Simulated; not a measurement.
BW₂: several calculations on one system

### Relaxation

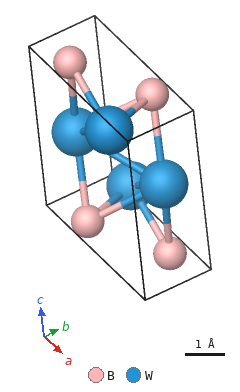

This is the input geometry for a relaxation of a crystal of BW₂ (set up in I4/mcm). A ball-and-stick model of the cell of the calculation, seen slightly off an axis.

Case: relaxed at -2 GPa.

These are results of an electronic-structure code, DFT PBEsol, scalar-relativistic, plane waves, PAW, not measurements.

The input:
```yaml
crystal:
  lattice:
    - [-2.7858928918, 2.7858928918, 2.3905971229]
    - [2.7858928918, -2.7858928918, 2.3905971229]
    - [2.7858928918, 2.7858928918, -2.3905971229]
  atoms:
    - { symbol: B, position: [0.25, 0.25, 0.0] }
    - { symbol: B, position: [0.75, 0.75, 0.0] }
    - { symbol: W, position: [0.6699262554, 0.1699262554, 0.8398525108] }
    - { symbol: W, position: [0.1699262554, 0.3300737446, 0.5] }
    - { symbol: W, position: [0.3300737446, 0.8300737446, 0.1601474892] }
    - { symbol: W, position: [0.8300737446, 0.6699262554, 0.5] }
basis:
  ecutwfc: 420
kpoints:
  mp_grid: { grid: [10, 10, 10] }
hamiltonian:
  xc: pbesol
scf:
  occupations: { method: gaussian, width: 0.1 }
output:
  forces: true
  stress: true
  eigenvalues: true
relax:
  adjacent_minimum: "off"
  f_tol: 0.008
  max_steps: 50
  cell: { stress_tol: 0.08, p_target: -2.0 }
```

Run as
```bash
dft run input.yaml --threads 1 --pin off --max-ram 2560MiB --backend cpu --events-out ev --progress --plain --runs-dir out
```

What does the optimiser find from here?

The atoms keep their places relative to the cell (all moves are under 0.005 Å). Cell: a = b = c 4.608 → 4.588 Å (−0.4 %). Volume −1.3 %. Some distances before and after: W3–W4 3.050 → 3.036 Å, W3–W4 (another image) 2.925 → 2.912 Å, W3–W5 2.703 → 2.691 Å, W3–W5 (another image) 2.678 → 2.666 Å. The space group stays I4/mcm (No. 140). Over 2 accepted moves (4 points after the start) the energy falls by 4.4 meV per atom. With the target pressure of -2 GPa, the enthalpy E + pV changes by −2.3 meV per atom. Largest force component: 0.02 eV/Å at the start, 0.0026 eV/Å at the end. The pressure goes from −6.44 to −2.00 GPa. The line search rejected the trial step at point 1 of the run, counted from 0. At 1 point the geometry stayed and the basis and grid were re-selected for the new cell (energy shift of 0.1 meV per atom at most each time).

### Relaxation

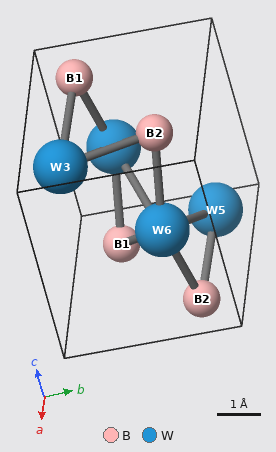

A crystal of BW$_{2}$ (set up in I4/mcm), before the relaxation. A ball-and-stick model of the cell of the calculation, seen from a free direction.

Theory: DFT PBEsol, scalar-relativistic, plane waves, PAW.

Input
```yaml
crystal:
  lattice:
    - [-2.784, 2.784, 2.372]
    - [2.784, -2.784, 2.372]
    - [2.784, 2.784, -2.372]
  atoms:
    - { symbol: B, position: [0.25, 0.25, 0.0] }
    - { symbol: B, position: [0.75, 0.75, 0.0] }
    - { symbol: W, position: [0.6692, 0.1692, 0.8384] }
    - { symbol: W, position: [0.1692, 0.3308, 0.5] }
    - { symbol: W, position: [0.3308, 0.8308, 0.1616] }
    - { symbol: W, position: [0.8308, 0.6692, 0.5] }
basis:
  ecutwfc: 420
kpoints:
  mp_grid: { grid: [10, 10, 10] }
hamiltonian:
  xc: pbesol
scf:
  occupations: { method: gaussian, width: 0.1 }
output:
  forces: true
  stress: true
  eigenvalues: true
relax:
  adjacent_minimum: "off"
  f_tol: 0.005
  max_steps: 80
  cell: { stress_tol: 0.05 }
```

Command:
```bash
dft run input.yaml --threads 1 --pin off --max-ram 2560MiB --backend cpu --events-out ev --progress --plain --runs-dir out
```

### Where does the relaxation end?

The energy falls by 2.0 meV per atom in 3 accepted moves (5 points after the start). The largest force component goes from 0.1 to 0.0003 eV/Å. The pressure goes from −3.47 to 0.00 GPa. The line search rejected the trial step at point 1 of the run, counted from 0. At 1 point the geometry stayed and the basis and grid were re-selected for the new cell (energy shift of 0.1 meV per atom at most each time). The largest moves relative to the cell, 0.006 Å, are those of W3, W4, W5 and W6. W6 goes along [−1 1 0]. B stays in place. The drawn cell changes as follows: a = b = c 4.596 → 4.579 Å (−0.4 %), α 105.4° → 105.6°, β 105.4° → 105.6°, γ 117.9° → 117.5°; the volume changes by −1.0 %. Some distances before and after: W3–W4 2.926 → 2.907 Å, B1–W3 2.385 → 2.374 Å, W3–W5 2.692 → 2.686 Å. The space group stays I4/mcm (No. 140). The run took 110 s on 1 thread of Arm Neoverse V1 (shared host), peak memory 0.46 GiB.

History of the run:

```json
{"step": "0", "E − E(0), meV/atom": "0.00", "largest force component, eV/Å": "0.0998", "pressure, GPa": "-3.47", "volume, Å³/atom": "12.256", "note": ""}
{"step": "1", "E − E(0), meV/atom": "0.28", "largest force component, eV/Å": "0.0732", "pressure, GPa": "4.60", "volume, Å³/atom": "11.981", "note": "rejected"}
{"step": "2", "E − E(0), meV/atom": "-2.01", "largest force component, eV/Å": "0.0194", "pressure, GPa": "-0.36", "volume, Å³/atom": "12.147", "note": ""}
{"step": "3", "E − E(0), meV/atom": "-2.03", "largest force component, eV/Å": "0.0182", "pressure, GPa": "0.26", "volume, Å³/atom": "12.125", "note": ""}
{"step": "4", "E − E(0), meV/atom": "-2.04", "largest force component, eV/Å": "0.0003", "pressure, GPa": "0.00", "volume, Å³/atom": "12.134", "note": ""}
{"step": "5", "E − E(0), meV/atom": "-1.96", "largest force component, eV/Å": "0.0003", "pressure, GPa": "0.00", "volume, Å³/atom": "12.134", "note": "same geometry, new basis"}
```

### A change

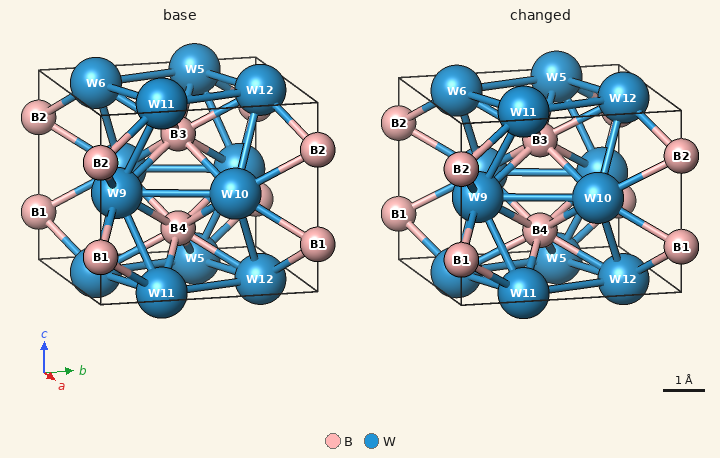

Left: a crystal of BW₂ (set up in I4/mcm). Right: the same structure after one change, at the same scale. Style: ball-and-stick. Shown: the cell of the calculation, slightly off an axis.

Level of theory: DFT r2SCAN, scalar-relativistic, plane waves, PAW. Settings: plane-wave cutoff 500 eV; k-point mesh 6 × 6 × 8; occupations gaussian; smearing width 0.1 eV; no spin polarisation.

What was changed?

Answer. Uniaxial strain along c, −4.0 %, is applied. The a and b axes and the atoms are relaxed.

What does the change do?

Answer. Energy change: +26.3 meV per atom. Pressure: 0.1 GPa before, 5.8 GPa after. The principal stresses (compression positive) are 17.3 GPa along c and none across it. Cell: a = b 5.560 → 5.634 Å (+1.3 %), c 4.761 → 4.571 Å (−4.0 %). Volume −1.4 %. The largest moves relative to the cell, 0.006 Å, are those of W atoms. B stays in place. Near-neighbour distances before and after: W–W 2.693 → 2.623 Å, W–W 2.919 → 2.961 Å, W–W 2.672 → 2.696 Å. The space group stays I4/mcm (No. 140).

### Series

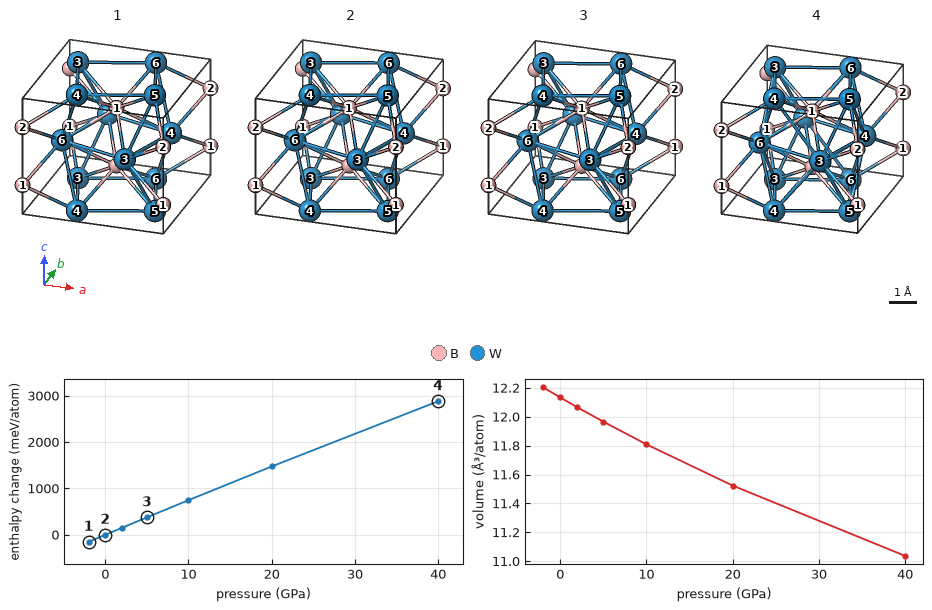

Members of a series of calculations on a crystal of BW2 (set up in I4/mcm), marked on the first curve. Style: ball-and-stick. Shown: the conventional cell (2 times the calculation's cell), from a free direction. Lengths and directions refer to the drawn axes.

These are results of an electronic-structure code, DFT PBEsol, scalar-relativistic, plane waves, PAW, not measurements. Settings: plane-wave cutoff 420 eV; k-point mesh 10 × 10 × 10; occupations gaussian; smearing width 0.1 eV; no spin polarisation.

> Describe the series.

The structure is relaxed at several pressures. 1 (pressure −2.0 GPa): enthalpy change −152 meV/atom, volume 12.20 Å³ per atom. 2 (pressure 0.0 GPa): enthalpy change 0.0 meV/atom, volume 12.13 Å³ per atom. 3 (pressure 5.0 GPa): enthalpy change 376 meV/atom, volume 11.97 Å³ per atom. 4 (pressure 40.0 GPa): enthalpy change 2882 meV/atom, volume 11.04 Å³ per atom. The rest compares 1 with 4. The drawn cell changes as follows: a = b 5.547 → 5.363 Å (−3.3 %), c 4.760 → 4.605 Å (−3.3 %); the volume changes by −9.6 %. Among the bonded contacts that change: W–W 3.036 → 2.933 Å, W–W 2.666 → 2.568 Å, W–W 2.912 → 2.818 Å.

### Series

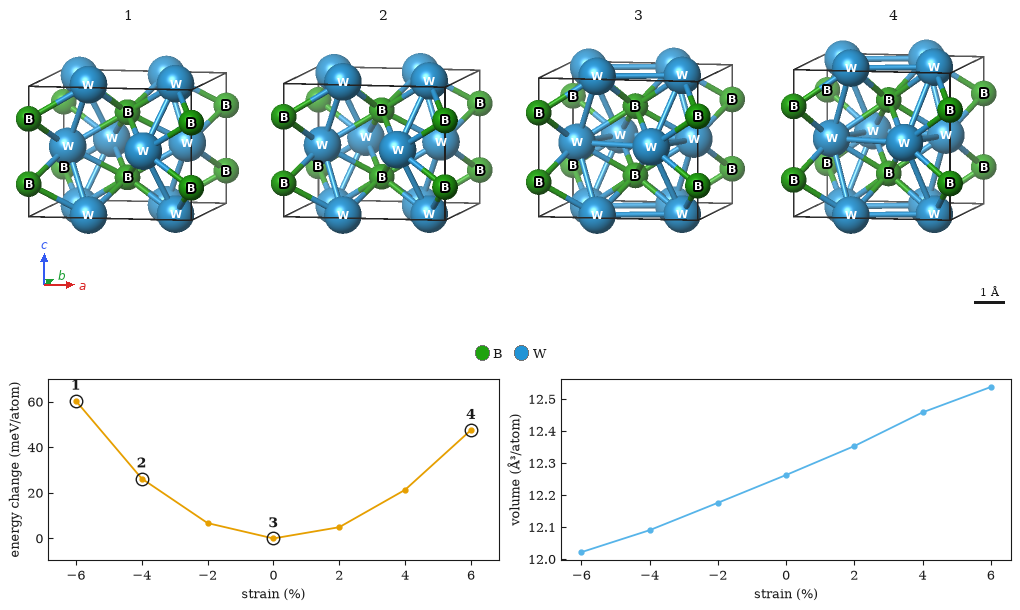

Members of a series of calculations on a crystal of BW2 (set up in I4/mcm), marked on the first curve. A ball-and-stick model of the cell of the calculation, seen slightly off an axis.

Method: DFT r2SCAN, scalar-relativistic, plane waves, PAW. Settings: plane-wave cutoff 500 eV; k-point mesh 6 × 6 × 8; occupations gaussian; smearing width 0.1 eV; no spin polarisation.

Question: Which kind of strain is it, and how does the structure respond?

Answer: Uniaxial strain along c; a, b and atoms relaxed. 1 (strain −6.0 %): energy change 60.5 meV/atom, volume 12.02 Å³ per atom. 2 (strain −4.0 %): energy change 26.3 meV/atom, volume 12.09 Å³ per atom. 3 (strain 0.0 %): energy change 0.0 meV/atom, volume 12.26 Å³ per atom. 4 (strain 6.0 %): energy change 47.6 meV/atom, volume 12.54 Å³ per atom. The rest compares 1 with 4. The volume changes by +4.3 %, with a = b 5.678 → 5.460 Å (−3.8 %), c 4.475 → 5.047 Å (+12.8 %). Near-neighbour distances before and after: W–W 2.592 → 2.799 Å, W–W 2.986 → 2.861 Å, W–W 2.706 → 2.649 Å.
